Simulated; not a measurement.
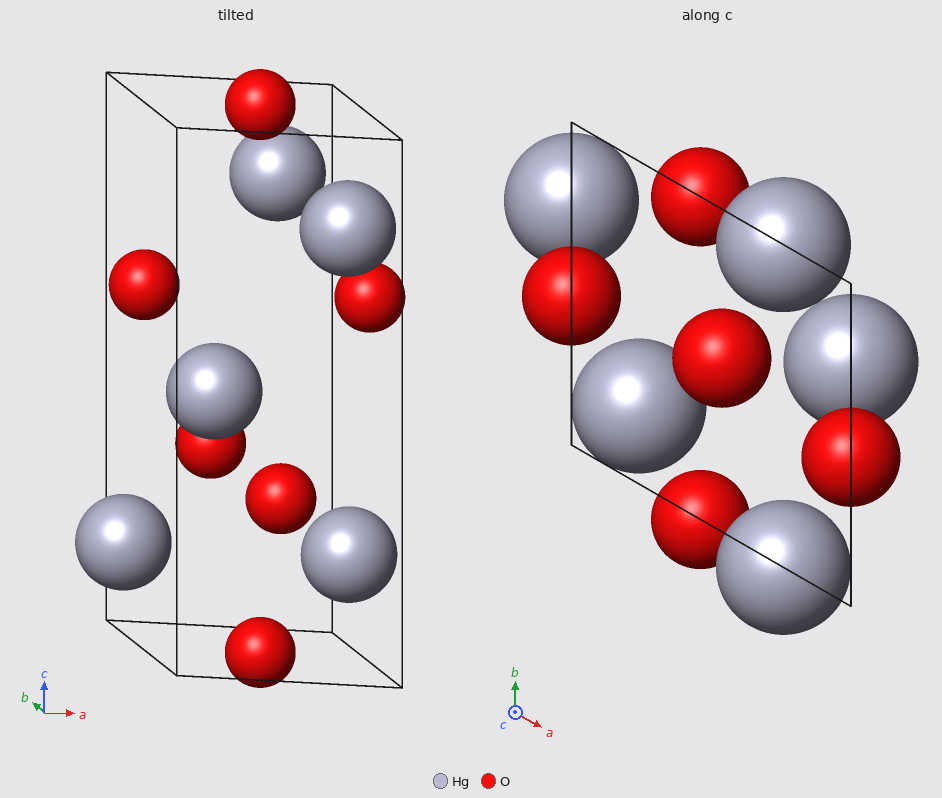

Crystal structure, spheres-only style, seen slightly off an axis and along the c axis. The frame is the conventional unit cell; atoms at its boundary are shown with their periodic copies.

HgO, space group P3_121 (No. 152), a = 3.567 Å, b = 3.567 Å, c = 8.743 Å, α = 90.00°, β = 90.00°, γ = 120.00°. Provenance: a structure listed in the Materials Project. Earlier steps of the study, as a rule a relaxation of our own, may have changed the cell and positions, so they can lie some per cent off the listed ones. An electronic-structure calculation with the program was run on it.

This one geometry was computed with an electronic-structure code (DFT, plane waves, PAW) at six levels of theory: PBE, r2SCANh, HSE06, dielectric-dependent PBE0 (fraction 1/eps_inf of PBE), PBE with spin-orbit coupling and LDA.

> Which level gives the highest pressure at this volume, and what does that say about its equilibrium volume?

Highest: PBE (6.0 GPa), which points to the largest equilibrium volume. Lowest, with the smallest volume: LDA (-4.0 GPa). Levels within 0.5 GPa of each other can't be told apart.

> How does the band gap change with the level of theory?

LDA: a gap of 1.27 eV, indirect; PBE with spin-orbit coupling: a gap of 1.30 eV, indirect; PBE: a gap of 1.35 eV, indirect; r2SCANh: a gap of 2.27 eV, indirect; HSE06: a gap of 2.43 eV, indirect; dielectric-dependent PBE0 (fraction 1/eps_inf of PBE): a gap of 2.47 eV, indirect.

> Collect the results in a table.

| level | cutoff (eV) | k-mesh of the run's cell | gap (eV) | pressure (GPa) |
| --- | --- | --- | --- | --- |
| PBE | 420 | 12×12×4 | 1.35 | 6.0 |
| r2SCANh | 500 | 6×6×2 | 2.27 | 0.6 |
| HSE06 | 420 | 6×6×2 | 2.43 | 1.6 |
| dielectric-dependent PBE0 (fraction 1/eps_inf of PBE) | 420 | 6×6×2 | 2.47 | 3.0 |
| PBE with spin-orbit coupling | 420 | 12×12×4 | 1.30 | 5.4 |
| LDA | 420 | 12×12×4 | 1.27 | -4.0 |

Gaps are taken on the k-mesh, the band path or extra points of each run.

Time and hardware: 6 timed runs behind this (inputs of 6 atoms) took 8.1 s to 2.6 min of wall time each (median 66 s), on 4 threads of Arm Neoverse V1. For example: LDA single point, 8.1 s; PBE band structure, 12 s; HSE06 single point, 79 s; r2SCANh single point, 1.9 min. Launch command: `dft run input.yaml --threads 4 --pin off --max-ram 5529MiB --backend cpu --events-out ev --progress --plain --runs-dir out`. The times give a sense of scale, and aren't a controlled comparison. The hosts were shared, and the program was a development build.
